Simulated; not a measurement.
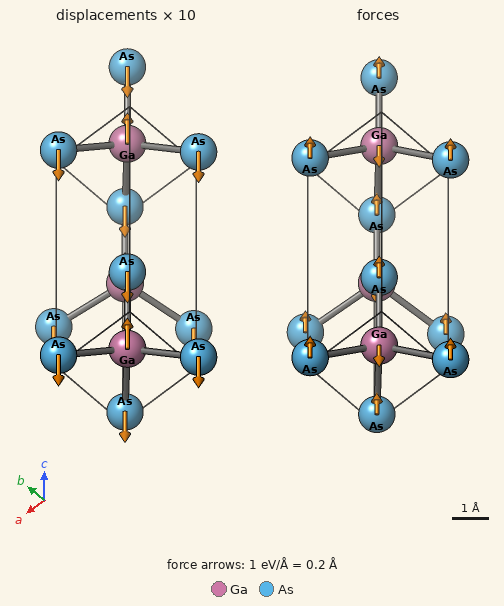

Left: a symmetric starting cell of GaAs (made from another compound by putting As in place of P), with orange arrows for the displacements applied to it (without the part that the change of the cell carries along). Right: the displaced structure with the computed forces. Besides, the cell is strained by −2.7 % along c and +0.3 % across it (volume −2.2 %). A ball-and-stick model of the cell of the calculation, seen from a free direction.

The calculation used an electronic-structure code, DFT PBEsol, scalar-relativistic, plane waves, PAW. Set-up: plane-wave cutoff 420 eV; k-point mesh 12 × 12 × 6; occupations gaussian; smearing width 0.02 eV; no spin polarisation.

### How do the forces relate to the distortion?

Atoms are displaced by 0.10 Å relative to the cell. No relaxation follows. The starting cell wasn't computed here and needn't be at equilibrium, so the pressure needn't be due to the change alone. Near-neighbour distances before and after: As–Ga 2.434 → 2.175 to 2.503 Å. The space group stays P6_3mc (No. 186). The pressure is 6.0 GPa (not all of it need come from the change, since the unchanged cell can be under pressure at this level too). The principal stresses (compression positive) are 21.8 GPa along c and −1.9 GPa across it. The largest forces, 3.5 eV/Å, act on Ga and As. The forces point straight back along the displacements (cosine −1.00).

Timing: the PBEsol single point behind this (4 atoms in its input) took 32 s of wall time on one thread (processor not recorded). Launch command: `dft run input.yaml --threads 1 --pin off --max-ram 1331MiB --backend cpu --events-out ev --progress --plain --runs-dir out`. The program was a development build.
